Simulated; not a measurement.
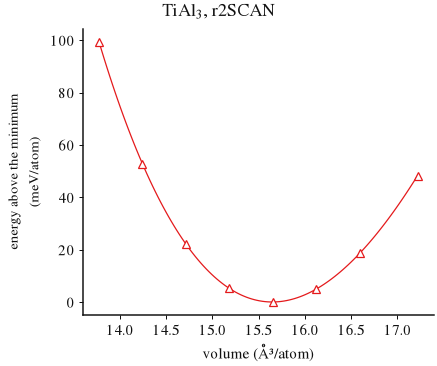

The plot gives the computed energy above the minimum against volume for TiAl₃, space group I4/mmm (No. 139).

The given structure:
```yaml
crystal:
  lattice:
    - [-1.91200, 1.91200, 4.28192]
    - [1.91200, -1.91200, 4.28192]
    - [1.91200, 1.91200, -4.28192]
  atoms:
    - { symbol: Ti, position: [0.00000, 0.00000, 0.00000] }
    - { symbol: Al, position: [0.50000, 0.50000, 0.00000] }
    - { symbol: Al, position: [0.75000, 0.25000, 0.50000] }
    - { symbol: Al, position: [0.25000, 0.75000, 0.50000] }
```

Calculation: third-order Birch-Murnaghan fit to density functional energies at scaled volumes of the given relaxed cell, shape and atoms relaxed at each volume (as far as symmetry leaves them free); energies count from the fitted minimum; plane waves with PAW datasets, Γ-centred k mesh. Level: r2SCAN, no spin polarisation.

```
       setting     value
   wave cutoff    500 eV
        k mesh  16×16×16
   occupations  Gaussian
smearing width    0.1 eV
```

From this curve and the settings, what does the calculation give for the pressure at the same points?

The pressure falls from 18.91 GPa at volume 13.775 Å³/atom to −9.08 GPa at 17.219 Å³/atom, and changes sign near 15.65 Å³/atom.

```csv
volume (Å³/atom),pressure (GPa)
13.775,18.91
14.245,13.05
14.714,8.02
15.184,3.68
15.654,-0.04
16.123,-3.25
16.593,-6.00
17.219,-9.08
```

Wall times with 4 atoms in the input, where recorded: r2SCAN fixed-volume relaxation (7 runs), 1.7 to 3.7 min each; r2SCAN cell relaxation, 2.6 min. They ran on one thread of Arm Neoverse V1. Launch command: `dft run input.yaml --threads 1 --pin off --max-ram 2560MiB --backend cpu --events-out ev --progress --plain --runs-dir out`. This isn't a like-for-like benchmark. The hosts were shared, so the times are rough. The program was a development build.
